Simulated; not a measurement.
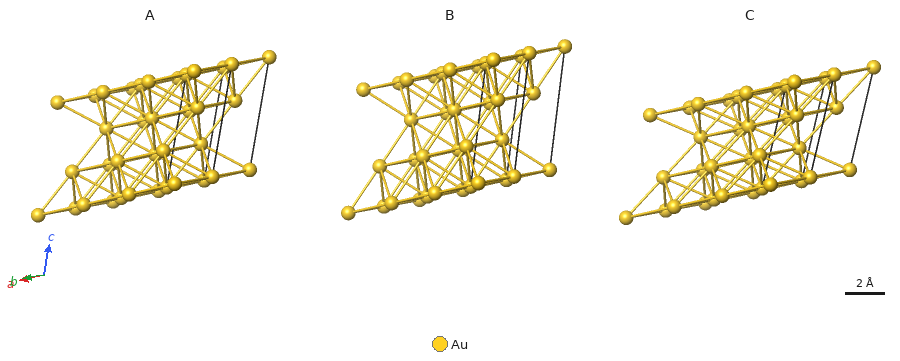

3 geometries from one relaxation of solid Au (set up in Im-3m), in shuffled order. A ball-and-stick model of the cell of the calculation, repeated 3 × 2 × 1 with one cell outlined, seen from a free direction.

Case: 0 of 3 Au sites taken by Cu, cell and atoms relaxed.

These are results of DFT PBE, scalar-relativistic, plane waves, PAW, not measurements. (plane-wave cutoff 420 eV; k-point mesh 14 × 14 × 14; occupations gaussian; smearing width 0.1 eV; no spin polarisation; cell and atoms relaxed; force threshold 0.015 eV/Å; at most 60 steps)

Order the frames from highest to lowest energy.

Answer. C, A, B. They are steps 0, 4, 15, at +20.4 meV per atom, +13.4 meV per atom relative to the last. The atoms keep their places relative to the cell (all moves are under 0.005 Å). The drawn cell changes as follows: a = b 3.301 → 2.973 Å (−9.9 %), c 5.475 → 6.450 Å (+17.8 %), α 107.5° → 103.3°, β 107.5° → 103.3°; the volume changes by −0.1 %. Some distances before and after: Au–Au 3.301 → 2.973 Å, Au–Au 2.859 → 2.924 Å. The space group (tolerance 0.01 Å) goes from Im-3m (No. 229) to I4/mmm (No. 139). Over 11 accepted moves (15 points after the start) the energy falls by 20.4 meV per atom. All forces vanish by symmetry, so only the cell relaxes. The pressure goes from 0.34 to −0.03 GPa. The line search rejected the trial steps at points 6, 8 of the run, counted from 0. At 2 points the geometry stayed and the basis and grid were re-selected for the new cell (energy shift of 5.1 meV per atom at most each time). The run took 5.7 min on 1 thread of AMD EPYC 7R43 64-Core Processor (Zen 3), with other jobs on the host, peak memory 0.64 GiB.
